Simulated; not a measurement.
Take the following structure.

```
Ti Pt
1.0
     3.94818    0.00000    0.00000
     0.00000    3.94818    0.00000
     0.00000    0.00000    3.94818
Ti Pt
1 3
Cartesian
  0.0000 0.0000 0.0000
  0.0000 1.9741 1.9741
  1.9741 0.0000 1.9741
  1.9741 1.9741 0.0000
```

### What would you see if this were drawn?

It has the composition TiPt3. Its lattice is primitive cubic, its space group Pm-3m (No. 221). Its structure type: Cu₃Au (L1₂) type. One cell contains 1 Ti, 3 Pt, 4 atoms in all. Each Ti has twelve Pt in a cuboctahedral arrangement at 2.79 Å. The coordination shell of Pt holds eight Pt and four Ti in a cuboctahedral arrangement (2.79 Å to Pt, 2.79 Å to Ti). The bonds build a three-dimensional framework.

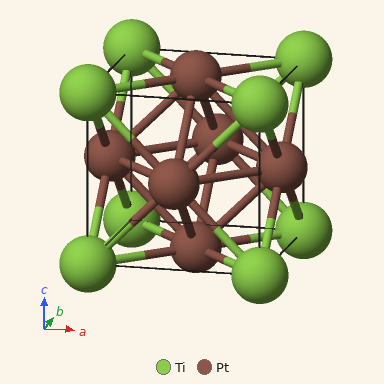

An orthographic ball-and-stick view of the structure, slightly off an axis. The frame is the conventional unit cell; atoms at its boundary are shown with their periodic copies. Colours: titanium green, platinum brown.

The structure was taken from a structure based on an entry of the Crystallography Open Database. Earlier steps of the study may have refined or changed the cell and positions. A calculation with the program used it as input.

Timing: the PBE single point behind this (8 atoms in its input) took 30 s on 2 threads of Intel Xeon at 2.5 GHz (Skylake/Cascade Lake), with a peak memory of 0.66 GiB. Launch command: `dft run input.yaml --threads 2 --pin off --max-ram 5120MiB --backend cpu --events-out ev --progress --plain --runs-dir out`. The host was shared with other jobs. The program was a development build.
